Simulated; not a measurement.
Cell and atoms:

```
Ti O
1.0
     5.70216    0.00000    0.00000
    -2.85108    4.93822    0.00000
     0.00000    0.00000    6.26058
Ti O
3 6
Direct
  0.49502 0.00000 0.33333
  0.00000 0.49502 0.66667
  0.50498 0.50498 0.00000
  0.42529 0.22194 0.17374
  0.77806 0.20335 0.50707
  0.79665 0.57471 0.84041
  0.22194 0.42529 0.82626
  0.20335 0.77806 0.49293
  0.57471 0.79665 0.15959
```

Q: Describe what this structure looks like.

A: Its composition is TiO$_{2}$. The atoms follow space group P3_121 (No. 152); the Bravais lattice is primitive hexagonal. Cell content: 3 Ti, 6 O, that is 3 formula units. The neighbours of Ti are four O in a tetrahedral arrangement at 1.81 Å. About every O there are two Ti in a bent arrangement at 1.81 Å. The bonds build a three-dimensional framework.

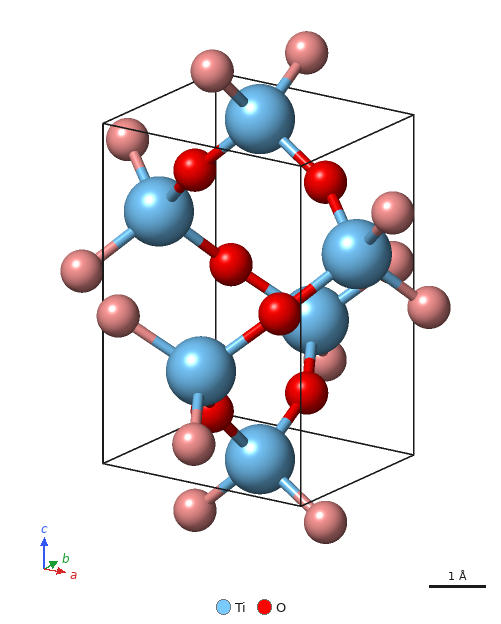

Crystal structure, ball-and-stick style, seen slightly off an axis. The parallelepiped is the conventional unit cell. Bonds that leave the box are completed with the atoms at their other ends, in fainter colours.

Starting structure: an entry, possibly a prediction, of the Crystallography Open Database. The picture shows the end point of a geometry optimisation with DFT PBEsol, scalar-relativistic, plane waves, PAW.

A run of the PBEsol cell relaxation behind this (9 atoms in its input) took 3.2 min (wall time) on 2 threads of Arm Neoverse V1, with a peak memory of 0.49 GiB. Launch command: `dft run input.yaml --threads 2 --pin off --max-ram 5120MiB --backend cpu --events-out ev --progress --plain --runs-dir out`. The host was shared, and the program was a development build.
